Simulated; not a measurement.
## Electronic structure of LiMnAs in real space

```
Li Mn As
1.0
     4.26300    0.00000    0.00000
     0.00000    4.26300    0.00000
     0.00000    0.00000    6.17900
Li Mn As
2 2 2
Direct
  0.00000 0.00000 0.50000
  0.50000 0.50000 0.50000
  0.00000 0.00000 0.00000
  0.50000 0.50000 0.00000
  0.00000 0.50000 0.75800
  0.50000 0.00000 0.24200
```

Space group P4/nmm; spin-polarised.

These are results of an electronic-structure code, DFT LDA, plane waves, PAW, not measurements.

The density is the valence pseudo-density of a PAW calculation; it isn't the true density close to the nuclei.

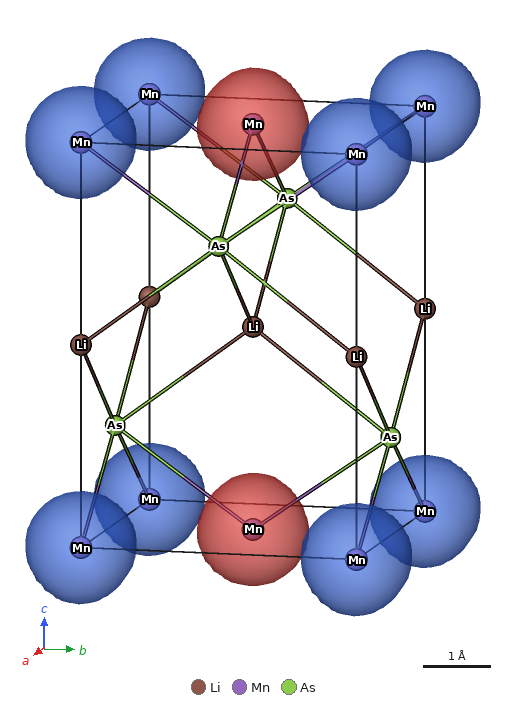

Figure 1. Isosurfaces of the magnetisation density (up minus down) at +0.3 (blue) and −0.3 e/Å³ (red), seen slightly off an axis. Sticks mark near contacts.

Which atoms carry the moments, and with what signs?

Answer. The spin density sits on Mn: +3.7 μB and −3.7 μB in one cell of 6 atoms: antiferromagnetic in this solution, which needn't be the ground state, with every nearest magnetic neighbour opposed. The cell of the calculation (6 atoms) carries 0.0 μB of net spin moment.

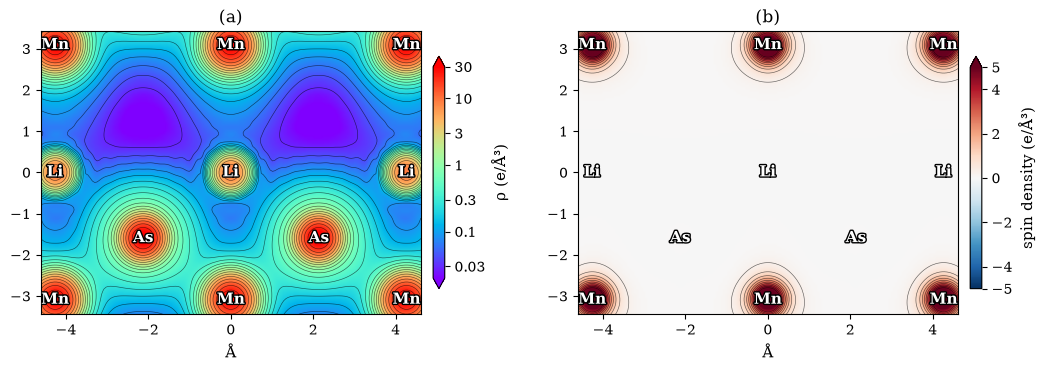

Figure 2. (a) valence pseudo-density; (b) spin density on the (010) plane of the cell of the magnetic structure.

Describe what can be read from this map.

Answer. The plane passes through Li, Mn and As nuclei.
Mn–As (2.60 Å): ρ is about 0.35 e/Å³ halfway.
Li–As (2.66 Å): ρ at the midpoint is about 0.22 e/Å³.
Between the atoms the lowest density in this plane is 0.02 e/Å³.

Cost: the run behind this (6 atoms in its input) needed 39 s of wall time on one thread of Arm Neoverse V2. The host was shared with other jobs. The program was a development build.
